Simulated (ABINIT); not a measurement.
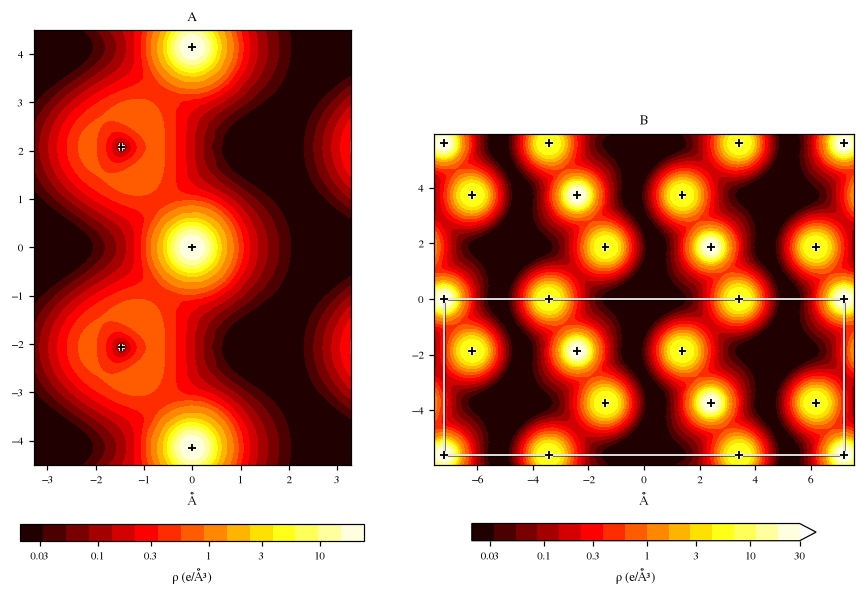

The valence charge density (pseudo) of 2 systems, each on a plane through atoms (crosses mark nuclei in the plane).

Computed with Kohn-Sham DFT of a periodic cell, TB-mBJ, JTH PAW LDA v2.0 (ABINIT 10.8.3).

System 1: InP, the (011) plane of the conventional cell. Space group F-43m.

```
CELL_PARAMETERS angstrom
5.86100 0.00000 0.00000
0.00000 0.00000 -5.86100
0.00000 5.86100 0.00000
ATOMIC_POSITIONS crystal
In 0.50000 0.50000 0.00000
In 0.00000 0.50000 0.50000
In 0.00000 0.00000 0.00000
In 0.50000 0.00000 0.50000
P 0.75000 0.75000 0.25000
P 0.25000 0.75000 0.75000
P 0.25000 0.25000 0.25000
P 0.75000 0.25000 0.75000
```

System 2: SnO2, the (110) plane of the conventional cell. Space group R-3m; a cell that goes back to a database of computed crystals (as listed there, or changed since), not necessarily the ambient phase.

```
Sn O
1.0
     3.23419    0.00000    0.00000
    -1.61709    2.80089    0.00000
     0.00000    0.00000   14.40178
Sn O
3 6
Cartesian
  0.0000 1.8673 2.4003
  0.0000 0.0000 7.2009
  1.6171 0.9336 12.0014
  1.6171 0.9336 1.3849
  0.0000 1.8673 6.1856
  0.0000 0.0000 10.9861
  0.0000 0.0000 3.4157
  1.6171 0.9336 8.2162
  0.0000 1.8673 13.0169
```

Question: Which map belongs to which system?

Answer: Panel A is system 1, InP: the plane holds In and P. In–P (2.54 Å): ρ at the midpoint is about 0.48 e/Å³. Panel B is system 2, SnO2: the plane holds Sn and O. Sn–O (2.13 Å): the density is about 0.58 e/Å³ at the midpoint.

Time and hardware: of two timed runs behind this (TB-mBJ band structure; inputs of 2 to 3 atoms), the shorter needed 8.4 min of wall time and the longer 10 min, on one thread of AMD EPYC 9R45 (Zen 5) or Intel Xeon Platinum 8259CL (Skylake/Cascade Lake). Launch command: `abinit run.abi > log 2>&1`. The hosts were shared with other jobs.
